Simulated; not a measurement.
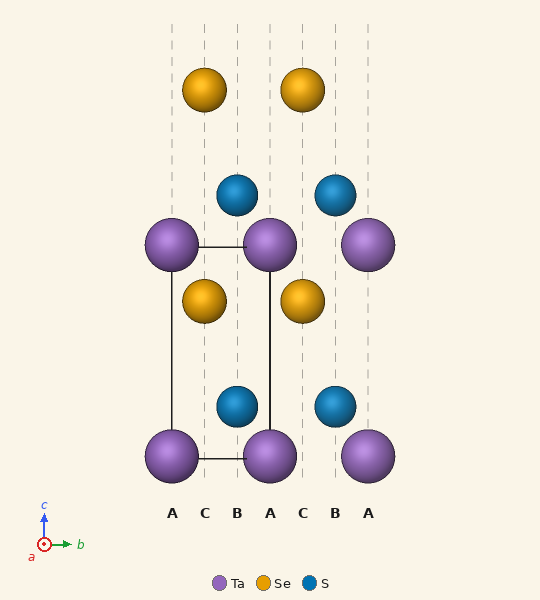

The picture looks along a close-packed row of the hexagonal mesh; c points upwards. The dashed lines mark the three columns A (0, 0), B (1/3, 2/3) and C (2/3, 1/3). The sequence starts with the first layer at or above the cell's origin.

TaSeS: the input geometry of an electronic-structure calculation (not necessarily at equilibrium).

Read off the stacking sequence over one period.

Ta(A) – S(B) – Se(C) (three layers in 6.40 Å).

How are the S and Se layers alone stacked?

S and Se layers alone: BC, the hexagonal close-packed type.

Which positions between or in the S and Se layers do the other atoms fill?

Ta: one octahedral site in each hexagonal cell. One of the two gaps between S and Se layers is empty, 3.19 Å wide.

What short polytype symbol fits?

Polytype symbol 1T, the symbol of a layered MX2 polytype (number of slabs in the repeat and lattice).

Cost: the r2SCAN single point behind this (3 atoms in its input) took 34 s of wall time on 2 threads (processor not recorded). The program was a development build.
